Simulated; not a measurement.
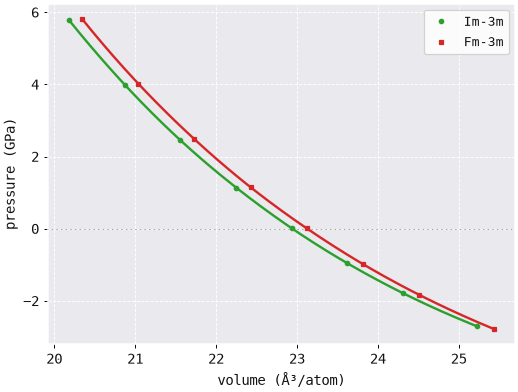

The picture above shows the pressure against volume, with one curve for each structure, for Mg.

Computed with an electronic-structure code: third-order Birch-Murnaghan fit to density functional energies at scaled volumes of the given relaxed cell, shape and atoms relaxed at each volume; energies count from the fitted minimum; plane waves with PAW datasets, Γ-centred k mesh. Level: PBE, no spin polarisation.

- wave cutoff: 420 eV
- k mesh: 16×16×16
- occupations: Gaussian
- smearing width: 0.1 eV

Order the curves by fitted equilibrium volume, smallest first.

Im-3m 22.94, Fm-3m 23.13 Å³/atom.

Order the curves by fitted bulk modulus, smallest first.

Im-3m 34.7, Fm-3m 35.4 GPa.

Cost: 16 of the runs behind this took 1.7 to 8.9 s of wall time each (median 1.8 s), on one thread of Arm Neoverse V1. The hosts were shared with other jobs. The program was a development build.
